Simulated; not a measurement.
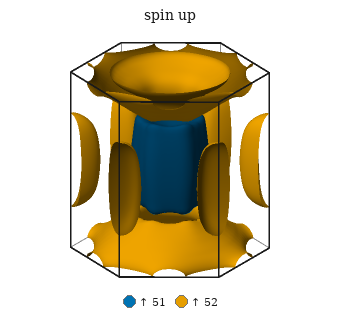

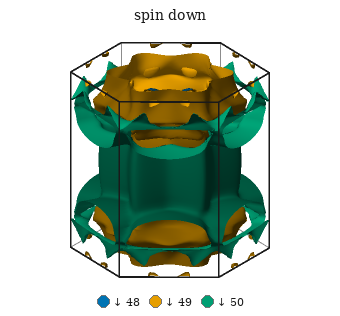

Spin-resolved Fermi surfaces of CaNi5 (P6/mmm); the net moment is 2.2 μB per cell, and spin up is the majority channel.

Computed with an electronic-structure code, DFT PBE, scalar-relativistic, plane waves, PAW; levels and slopes on a dense k mesh at the converged density. Collinear spin polarisation. k mesh for the levels: 24×24×26. The geometry was not relaxed (residual pressure 5 GPa). The cell comes from a database of computed structures, not from a measurement.

Question: What is the spin polarisation of the states at the Fermi level?

Answer: Spin up has two and spin down three bands crossing, with 1.0 and 4.7 states/eV per cell, so (N↑ − N↓)/(N↑ + N↓) = −0.65.

Question: Describe the sheets.

Answer: Spin-up band 51: one hole pocket centred at Γ (7.2 % of the zone); mean Fermi speed 5.5 × 10⁵ m/s.
Spin-up band 52: two electron pockets centred at K (each 3.1 % of the zone) and an open sheet between a empty part that runs through the repeated zones in all directions and a filled one that does so in two; mean Fermi speed 4.5 × 10⁵ m/s; weight Ni (95 %).
Spin-down band 48: one hole pocket centred at Γ (3.1 % of the zone) and twelve hole pockets away from the named points and lines, no more than about three mesh steps wide (each 0.06 % of the zone); mean Fermi speed 2.7 × 10⁵ m/s; weight almost wholly on Ni.
Spin-down band 49: one open hole tube parallel to Γ–A and specks under 0.04 % of the zone, which the mesh doesn't resolve and which may come from the interpolation; weight almost wholly on Ni.
Spin-down band 50: an open sheet between a empty part that runs through the repeated zones in all directions and a filled one that does so in two and specks under 0.04 % of the zone, which the mesh doesn't resolve and which may come from the interpolation; weight almost wholly on Ni.
A pocket cut by a face of the zone is counted once with the part on the opposite face.
Weights are shares of the states' density in the atoms' Voronoi cells.
The shape of the surface of spin-down band 49 and spin-down band 50 changes its kind within 0.04 eV of this level, so small parts may appear, vanish, join or separate.

The run ends with a net moment of 2.2 μB a cell, the order reached from its starting moments, not necessarily the lowest. The Fermi level moves by 0.006 eV between the self-consistent and the finer mesh, more than the depth of the shallowest pocket, which is therefore unsettled, and so is the density of states. Necks and pockets thinner than about two mesh steps aren't resolved, so separate pockets may in truth be joined.

Run time: the run behind this (6 atoms in its input) took 8.7 min (wall time) on 2 threads of Arm Neoverse N1, with a peak memory of 3 GiB. Launch command: `dft run input.yaml --threads 2 --pin off --max-ram 5120MiB --backend cpu --events-out ev --progress --plain --runs-dir out`. The host was shared with other jobs. The program was a development build.
